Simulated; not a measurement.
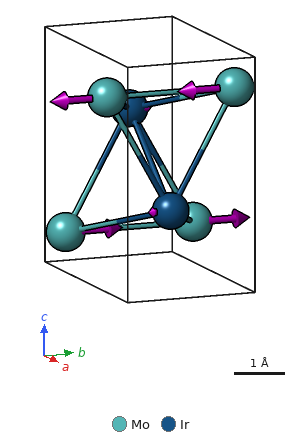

One vibrational mode of a crystal of MoIr at the zone centre. Displacements are drawn as purple arrows; their common scale and sign are arbitrary. A ball-and-stick model of the cell of the calculation, seen slightly off an axis.

These are results of DFT PBE, scalar-relativistic, plane waves, PAW, not measurements. Settings: plane-wave cutoff 420 eV; k-point mesh 10 × 16 × 10; occupations fermi dirac; smearing width 0.15 eV; no spin polarisation.

The frequencies depend somewhat on the k-mesh and the smearing.

> Describe the mode and give its frequency.

This is the B₃g mode at 143 cm⁻¹, optical level 3 of 9, counted from below, Raman-active by symmetry. All motion is along b; atoms of one kind move against one another, with no net shift of any sublattice; the kinetic energy is shared as Mo 92 %, Ir 8 %.

The PBE phonon run behind this needed 30 min of wall time on one thread of Intel Xeon at 2.5 GHz (Skylake/Cascade Lake), with a peak memory of 1.8 GiB. The host was shared, so the time is rough. The program was a development build.
